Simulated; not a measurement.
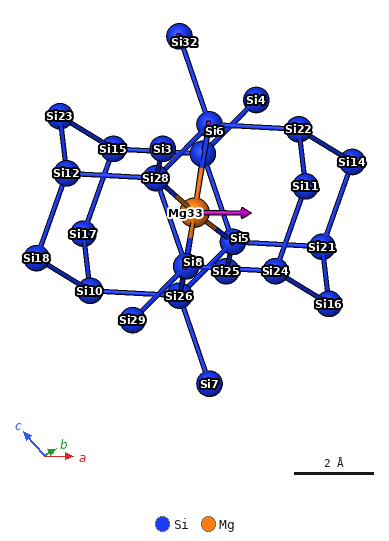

This is a relaxation of a defect cell of composition MgSi$_{32}$ (cell charge +2). The starting structure is drawn; purple arrows show the displacements, at their true length.

The picture is a ball-and-stick view of the atoms within 5.0 Å of the atom that moves most (axes of the conventional cell (2 times the calculation's cell) (origin shifted)), seen from a free direction. Lengths and directions refer to the drawn axes.

Case: Mg interstitial, charge +2, atoms relaxed.

Method: DFT PBE, scalar-relativistic, plane waves, PAW.

Input file:
```yaml
crystal:
  lattice:
    - [1.0e-10, -6.6706137337, 6.3650227274]
    - [-1.0e-10, 6.6706137337, 6.3650227274]
    - [-7.7025612697, -1.0e-10, -6.3650227274]
  atoms:
    - { symbol: Si, position: [0.4897988035, 0.3231321368, 0.75] }
    - { symbol: Si, position: [0.7397988035, 0.5731321368, 0.25] }
    - { symbol: Si, position: [0.1147988035, 0.4481321368, 0.5] }
    - { symbol: Si, position: [0.6147988035, 0.9481321368, 0.5] }
    - { symbol: Si, position: [0.9897988035, 0.8231321368, 0.75] }
    - { symbol: Si, position: [0.8647988035, 0.1981321368, 0.0] }
    - { symbol: Si, position: [0.3647988035, 0.6981321368, 0.0] }
    - { symbol: Si, position: [0.2397988035, 0.0731321368, 0.25] }
    - { symbol: Si, position: [0.6981321368, 0.3647988035, 0.5] }
    - { symbol: Si, position: [0.9481321368, 0.6147988035, 0.0] }
    - { symbol: Si, position: [0.3231321368, 0.4897988035, 0.25] }
    - { symbol: Si, position: [0.8231321368, 0.9897988035, 0.25] }
    - { symbol: Si, position: [0.1981321368, 0.8647988035, 0.5] }
    - { symbol: Si, position: [0.0731321368, 0.2397988035, 0.75] }
    - { symbol: Si, position: [0.5731321368, 0.7397988035, 0.75] }
    - { symbol: Si, position: [0.4481321368, 0.1147988035, 0.0] }
    - { symbol: Si, position: [0.6768678632, 0.5102011965, 0.75] }
    - { symbol: Si, position: [0.9268678632, 0.7602011965, 0.25] }
    - { symbol: Si, position: [0.3018678632, 0.6352011965, 0.5] }
    - { symbol: Si, position: [0.8018678632, 0.1352011965, 0.5] }
    - { symbol: Si, position: [0.1768678632, 0.0102011965, 0.75] }
    - { symbol: Si, position: [0.0518678632, 0.3852011965, 0.0] }
    - { symbol: Si, position: [0.5518678632, 0.8852011965, 0.0] }
    - { symbol: Si, position: [0.4268678632, 0.2602011965, 0.25] }
    - { symbol: Si, position: [0.8852011965, 0.5518678632, 0.5] }
    - { symbol: Si, position: [0.1352011965, 0.8018678632, 0.0] }
    - { symbol: Si, position: [0.5102011965, 0.6768678632, 0.25] }
    - { symbol: Si, position: [0.0102011965, 0.1768678632, 0.25] }
    - { symbol: Si, position: [0.3852011965, 0.0518678632, 0.5] }
    - { symbol: Si, position: [0.2602011965, 0.4268678632, 0.75] }
    - { symbol: Si, position: [0.7602011965, 0.9268678632, 0.75] }
    - { symbol: Si, position: [0.6352011965, 0.3018678632, 0.0] }
    - { symbol: Mg, position: [0.0053302795, -0.0044722335, 0.0004786588] }
total_charge: 2
basis:
  ecutwfc: 420
  xc_grid: 2
kpoints:
  mp_grid: { grid: [2, 2, 2], shift: [0.5, 0.5, 0.5] }
hamiltonian:
  xc: pbe
scf:
  occupations: { method: gaussian, width: 0.02 }
output:
  forces: true
  stress: false
  eigenvalues: true
  write_density: true
  write_potential: true
  elf: true
  volumetric_format: npy
relax:
  adjacent_minimum: "off"
  f_tol: 0.02
  max_steps: 60
```

Command:
```bash
dft run input.yaml --threads 4 --pin off --max-ram 8192MiB --backend cpu --events-out ev --progress --plain --runs-dir out
```

Question: Which element moves most?

Answer: Magnesium: up to 1.54 Å, against 0.13 Å for silicon.

Question: What did the optimiser do to the structure, and how much energy did it gain?

Answer: The energy falls by 3.381 eV per cell of the calculation in 11 accepted moves (12 points after the start). The largest force component goes from 3.9 to 0.0074 eV/Å. 1 step only repeated the SCF at the same geometry. The atom that moves furthest is Mg33 (1.54 Å along +a). Largest moves by element: Mg 1.54 Å, Si 0.13 Å. The cell stays as it was. Near-neighbour distances that change, for instance: Si11–Mg33 4.231 → 2.990 Å, Si16–Mg33 4.181 → 2.990 Å, Si22–Mg33 3.601 → 2.624 Å, Si21–Mg33 3.542 → 2.625 Å. New near contacts form: Si11–Mg33 (4.23 → 2.99 Å), Si14–Mg33 (4.23 → 2.99 Å), Si16–Mg33 (4.18 → 2.99 Å). Bond angles that change, for instance: Si6–Mg33–Si26 179.3° → 110.8°, Si5–Mg33–Si28 177.0° → 110.4°, Si21–Si5–Mg33 100.3° → 62.2°. The run took 2.9 min on 4 threads of Arm Neoverse V1 (shared host), peak memory 1.5 GiB.

Limits of the set-up: the cell is charged, on a uniform background, and energies carry no finite-size correction.
